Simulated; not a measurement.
System: rocksalt NaI, space group Fm-3m (No. 225), 2 atoms in the primitive cell; cubic a = 6.473 Å. Run without spin-orbit coupling: PBEsol, all-electron LAPW, 5×5×5 k mesh, Fermi-Dirac smearing of 0.05 eV. Run with it: PBEsol, all-electron LAPW, relativistic spinors, 5×5×5 k mesh, Fermi-Dirac smearing of 0.05 eV. Neither carries moments.

Without spin-orbit coupling the direct gap is 3.51 eV at Γ.

Question: What does spin-orbit coupling change near the gap?

Answer: The threefold valence top at Γ (six states with spin) splits into a fourfold level on top and a twofold one 1.09 eV below it, the split-off level. The vertical gap goes from 3.51 to 3.17 eV at Γ. A third of the splitting is 0.36 eV, which accounts for the change at Γ: the fourfold level rises by about that much. The smallest gap over all k points computed narrows from 3.51 eV (valence top at Γ, conduction bottom at Γ) to 3.17 eV.

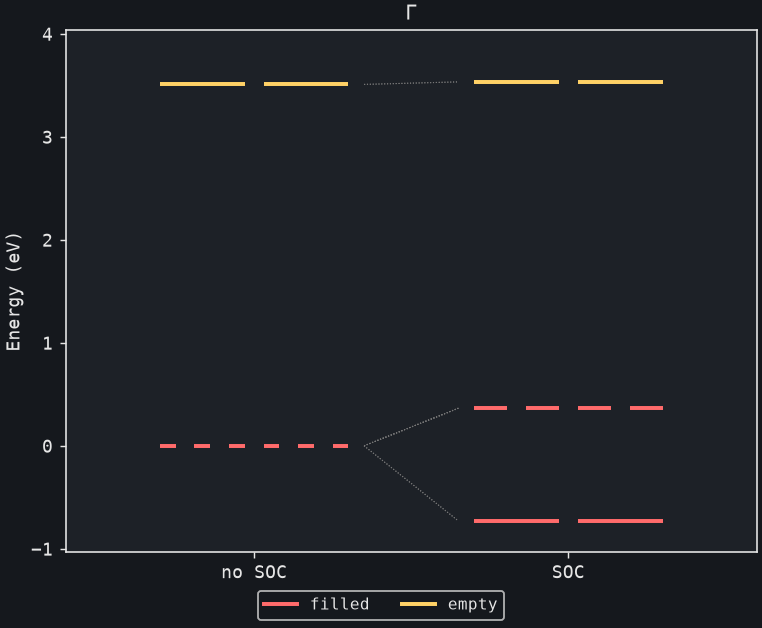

Levels at Γ, each bar one state with spin counted. Zero is the valence top without spin-orbit coupling, and the two sets are aligned on the mean of the six top valence states at Γ.

LDA, GGA and most meta-GGA functionals understate gaps.

Wall times with 2 atoms in the input: PBEsol band structure, 5.1 s; PBEsol band structure with spin-orbit coupling, 33 s. They ran on one thread of Arm Neoverse V2. Launch command: `dft run input.yaml --threads 1 --pin off --max-ram 3072MiB --backend cpu --events-out ev --progress --plain --runs-dir out`. Each time covers all that its run computed. The hosts were shared, and the program was a development build.
